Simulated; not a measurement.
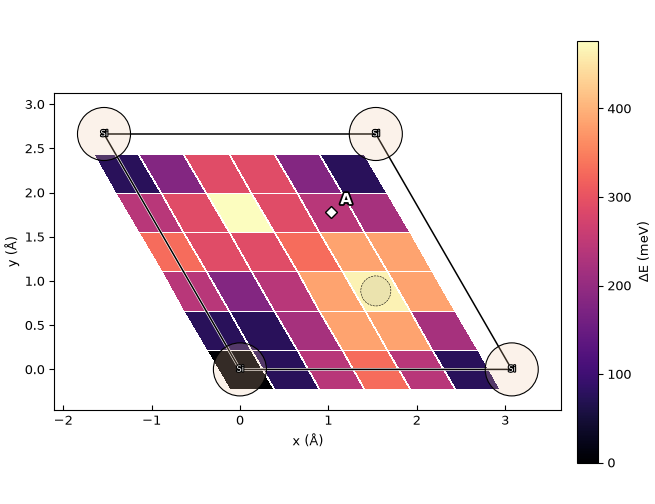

Cu on a SiC(111) slab cut from the F-43m phase, its upper half relaxed before the scan (24 atoms of substrate and one adsorbate in a 2 × 2 cell). Cu is moved over the surface cell at a fixed height above a rigid substrate; the origin of the map has the adsorbate above Si21; the height is held at 2.50 Å. Places are given modulo a cell vector. The map is drawn in real space over the plane of the surface. The grid has 6 × 6 points; 10 points were computed and 26 follow by symmetry. Places are given in fractions of the 1 × 1 surface cell. Energies: meV, counted from the lowest grid point. Energies and slopes of some neighbouring points disagree (a jump in structure or state, or too coarse a mesh). The magnetic moment jumps between some neighbouring points. At a fixed height the lowest place need not be the adsorption site. All numbers below come from an electronic-structure code, DFT PBE+D3(BJ), scalar-relativistic, plane waves, PAW. Settings: cutoff 420 eV, k-mesh 6×6×1, gaussian smearing 0.05 eV, spin-polarised.

In the figure: one coloured cell a grid point, labelled circles for the atoms of the top layer and small ones for the second layer, the outline of one cell of the plane, the point A.

Is A at rest? If not, where is it pushed?

Answer. A, at (4/6, 4/6) of the cell vectors, is not a stationary point. The computed force is 0.32 eV/Å in the plane, pointing up in the picture (components 0.08 and 0.31 eV/Å).

PAW datasets: the set soft_1.

Run time: a run of the calculation behind this (25 atoms in its input) needed 76 min (wall time) on 2 threads of Arm Neoverse N1. Launch command: `dft run input.yaml --threads 2 --pin off --max-ram 6144MiB --backend cpu --events-out ev --progress --plain --runs-dir out`. The host was shared, and the program was a development build.
